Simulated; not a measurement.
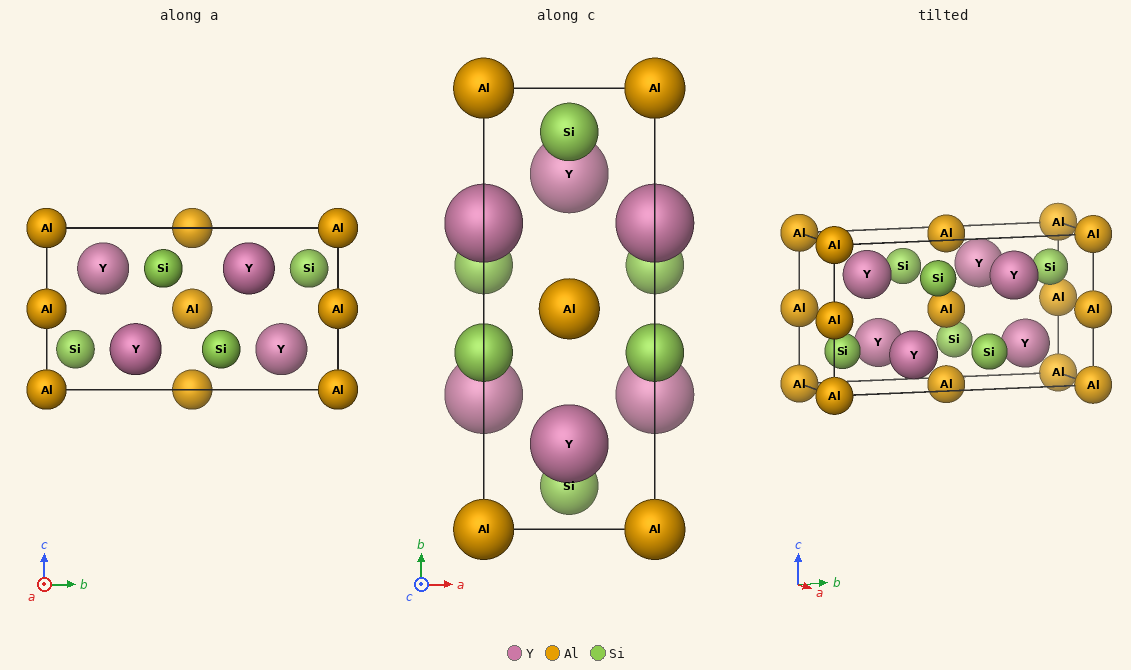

Structure drawing (spheres-only), viewed along the a axis, along the c axis and slightly off an axis. Thin lines show the conventional unit cell, with boundary atoms drawn in all their periodic places.

> What is the chemical formula?

YAlSi. The cell holds 4 Y, 4 Al, 4 Si, counting shared atoms by their share.

> Give the crystal system and centring.

Base-centred orthorhombic.

> Which space group does it belong to?

Cmcm (No. 63), with Y on 4c, Al on 4a and Si on 4c.

The initial geometry was a structure as deposited in the Crystallography Open Database. Earlier steps of the study may have refined or changed the cell and positions. It went into a calculation with the program.

The PBEsol single point behind this (6 atoms in its input) took 6.7 s of wall time on one thread of Arm Neoverse V1, with a peak memory of 0.41 GiB. The host was shared, and the program was a development build.
